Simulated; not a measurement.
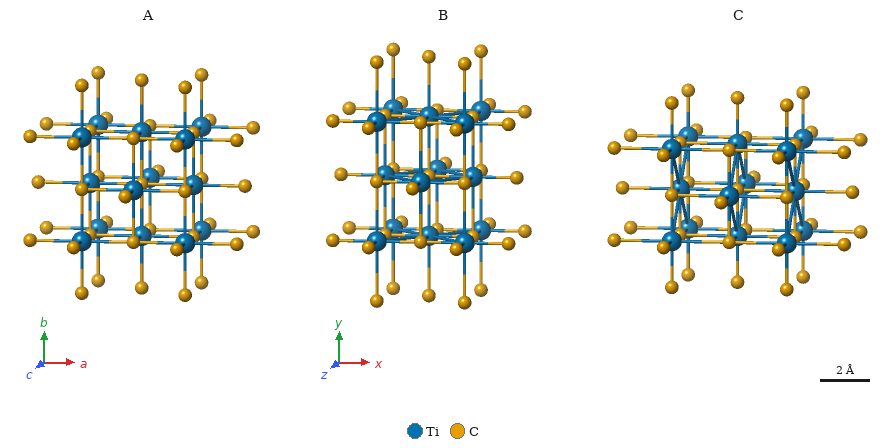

A crystal of TiC (Fm-3m): the cell is strained along x and oppositely along y, with the atoms kept at their fractional coordinates. x, y and z are the Cartesian axes of the input. The picture is a ball-and-stick view of the conventional cell (4 times the calculation's cell), seen along the c axis, with a slight tilt. Lengths and directions refer to the drawn axes.

All numbers below come from DFT r2SCAN, scalar-relativistic, plane waves, PAW. Settings: plane-wave cutoff 500 eV; k-point mesh 24 × 24 × 24; occupations gaussian; smearing width 0.15 eV; no spin polarisation. Energies (free energies at the smearing named) are counted from the relaxed crystal.

Rank the frames from lowest to highest energy.

Answer. Lowest first: A (the strain 0.00, 0 meV/atom), C (the strain 0.1125, 375 meV/atom), B (the strain −0.15, 736 meV/atom). Over the whole scan: the lowest computed point lies at the strain 0.00 (0 meV/atom). At the ends of the scan the energy is 736 meV/atom (−0.15) and 375 meV/atom (0.1125). The distortion takes the space group from Fm-3m to Fmmm. At the strain −0.15 the cell of the drawing goes a 4.328 → 3.679 Å, b 4.328 → 4.977 Å.

Run times: 5 of the runs behind this (r2SCAN single point; inputs of 2 atoms) took 22 s to 2.4 min of wall time each (median 1.8 min), on one thread of Intel Xeon at 2.5 GHz (Skylake/Cascade Lake). The hosts were shared, so the times are rough. The program was a development build.
